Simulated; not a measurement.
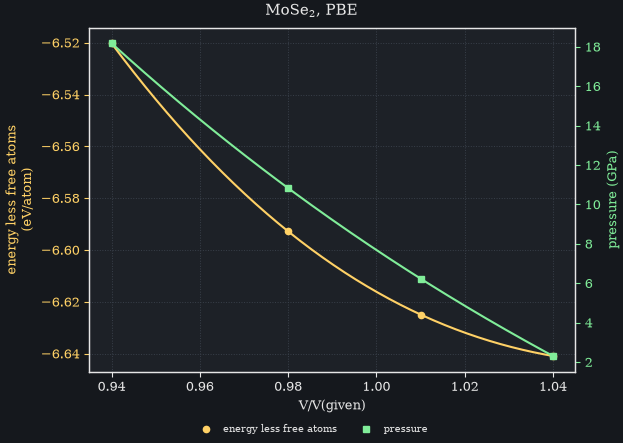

The picture above shows the energy less free atoms and pressure against V/V(given) for MoSe₂, space group R3m (No. 160).

Cell as given: a = 6.738 Å, b = 6.738 Å, c = 6.738 Å, α = 28.28°, β = 28.28°, γ = 28.28°; 3 atoms.

Computed with an electronic-structure code: periodic Kohn-Sham DFT of a crystal at fixed atoms, scaled to the stated factor times the given cell; pressure positive in compression, energy less spherical unpolarised free atoms. Level: PBE.

```tsv
setting	value
method	all-electron LAPW
relativity	scalar
k mesh	13×13×13
occupations	Fermi–Dirac
smearing width	0.08 eV
basis error target	1 (meV/atom)
nucleus	Gaussian
```

V(given) is 20.22 Å³/atom.

### Read off the course of the energy less free atoms.

It falls from −6.5202 eV/atom at V/V(given) 0.94 to −6.6409 eV/atom at 1.04.

### Read off the course of the pressure.

It falls from 18.2 GPa at V/V(given) 0.94 to 2.3 GPa at 1.04.

Caveats: the volumes run don't bracket the minimum of the energy, so any equilibrium value is extrapolated; the atomic fractions, and in a volume scan the shape, are frozen while scaling, which makes layered, chain and framework solids too stiff.

Timing: 4 timed runs behind this (inputs of 3 atoms) needed 6.6 to 7 min of wall time each, on one thread of Arm Neoverse V2. Launch command: `dft run input.yaml --threads 1 --pin off --max-ram 4096MiB --backend cpu --events-out ev --progress --plain --runs-dir out`. The hosts were shared with other jobs. The program was a development build.
